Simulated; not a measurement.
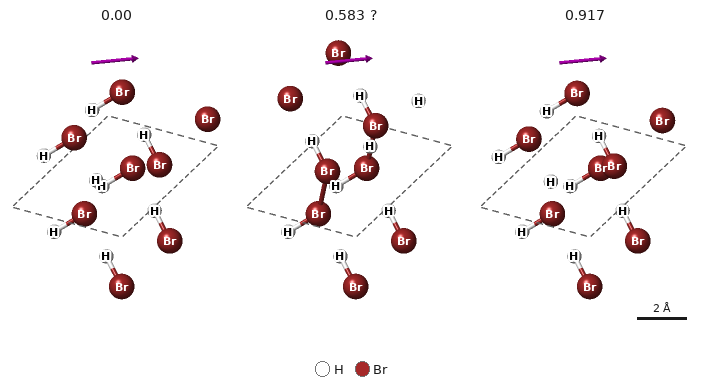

A scan of crystalline HBr (Cmc2_1): the crystal above a cut along the (1 1 0) plane of the conventional cell (between a plane of Br below and one of Br above, 2.17 Å apart) is slid rigidly by fractions of an in-plane lattice vector 6.70 Å long (a generalised stacking fault). One cut stands in each cell, which starts 12.4 Å high; nothing is relaxed, and the dashed outline marks the cut, the arrow on top the direction of slip. The picture is a ball-and-stick view of the layers on both sides of the cut, seen obliquely from above.

The calculation used an electronic-structure code, DFT PBEsol, scalar-relativistic, plane waves, PAW. Settings: plane-wave cutoff 420 eV; k-point mesh 5 × 5 × 2; occupations gaussian; smearing width 0.05 eV; no spin polarisation. Energies (free energies at the smearing named) are counted from the relaxed crystal.

```csv
slip (fraction of the lattice vector),γ (mJ/m²)
0.0000,0
0.0833,16
0.1667,98
0.2500,376
0.3333,1061
0.4167,2176
0.5000,3026
0.5833,?
0.6667,1546
0.7500,595
0.8333,151
0.9167,20
```

**One row is withheld. What is its energy?**

A straight line between the two neighbours gives 2286 mJ/m². A cubic through the four nearest rows (0.4167, 0.5000, 0.6667, 0.7500) gives, with Lagrange weights, (−0.1669)(2176) + (0.6672)(3026) + (0.6664)(1546) + (−0.1667)(595) = 2587 mJ/m². The calculation gives 2689 mJ/m², so the cubic is 102 mJ/m² too low and the straight line 403 mJ/m² too low, as the curve bends downwards here.

The whole profile:

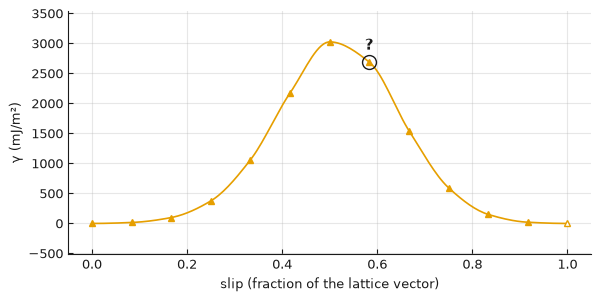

Time and hardware: 12 of the runs behind this (PBEsol single point; inputs of 12 atoms) took 2.8 to 5.2 s of wall time each (median 3.5 s), on 2 threads of AMD EPYC 9R45 (Zen 5). Launch command: `dft run input.yaml --threads 2 --pin off --max-ram 5120MiB --backend cpu --events-out ev --progress --plain --runs-dir out`. The hosts were shared, and the program was a development build.
